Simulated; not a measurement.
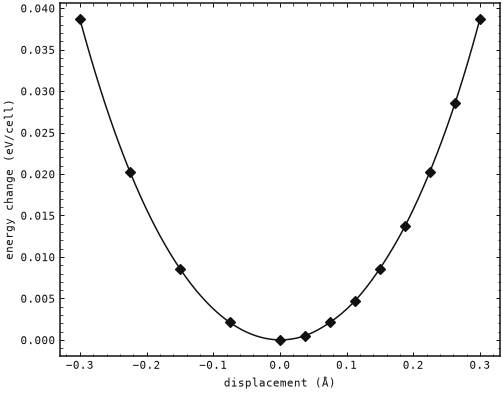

The picture above shows the energy change against displacement for KF, space group Pm-3m (No. 221).

Starting cell:
```xyz
2
Lattice="3.2590 0.0000 0.0000 0.0000 3.2590 0.0000 0.0000 0.0000 3.2590" Properties=species:S:1:pos:R:3 pbc="T T T"
K     0.0000    0.0000    0.0000
F     1.6295    1.6295    1.6295
```

Computed with an electronic-structure code: all atoms of one element of a crystal moved along a line, all else fixed, by plane-wave density functional theory with PAW datasets, free energies less that of the undisturbed cell, pressure positive in compression; scalar-relativistic. Level: PBE, no spin polarisation.

- wave cutoff: 420 eV
- k mesh: 8×8×8
- occupations: Gaussian
- smearing width: 0.05 eV
- k shift: (0, 0, 0) (mesh steps)
- start: as given
- moved element: F
- direction: (0.7071, −0.7071, 0) (Cartesian unit vector)

The points at displacement −0.225, −0.075, 0.15 and 0.3 follow from computed ones by symmetry.

From this curve and the settings, what does the calculation give for the force along the direction (sum over moved atoms), pressure and gap on the k mesh at the same points?

The force along the direction (sum over moved atoms) falls from 0.2967 eV/Å at displacement −0.3000 Å to −0.2967 eV/Å at 0.3000 Å, and changes sign near 0.000 Å. The pressure goes from 1.198 GPa at displacement −0.3000 Å to 1.198 GPa at 0.3000 Å, not monotonically, with a low of −0.004 GPa at 0.0000 Å. The gap on the k mesh stays open and runs from 6.306 eV at displacement −0.3000 Å to 6.306 eV at 0.3000 Å, with its least value, 6.273 eV, at 0.0000 Å.

```csv
displacement (Å),force along the direction (sum over moved atoms) (eV/Å),pressure (GPa),gap on the k mesh (eV)
-0.3000,0.2967,1.198,6.306
-0.2250,0.1970,0.657,6.293
-0.1500,0.1192,0.285,6.282
-0.0750,0.0559,0.068,6.275
0.0000,0.0000,-0.004,6.273
0.0375,-0.0274,0.014,6.274
0.0750,-0.0559,0.068,6.275
0.1125,-0.0861,0.158,6.278
0.1500,-0.1192,0.285,6.282
0.1875,-0.1557,0.451,6.287
0.2250,-0.1970,0.657,6.293
0.2625,-0.2437,0.905,6.299
0.3000,-0.2967,1.198,6.306
```

Caveats: reference crystal is not relaxed.

Run times: 9 of the runs behind this (PBE single point; inputs of 2 atoms) took 1.4 to 5.8 s of wall time each (median 4.7 s), on one thread (processor not recorded). The program was a development build.
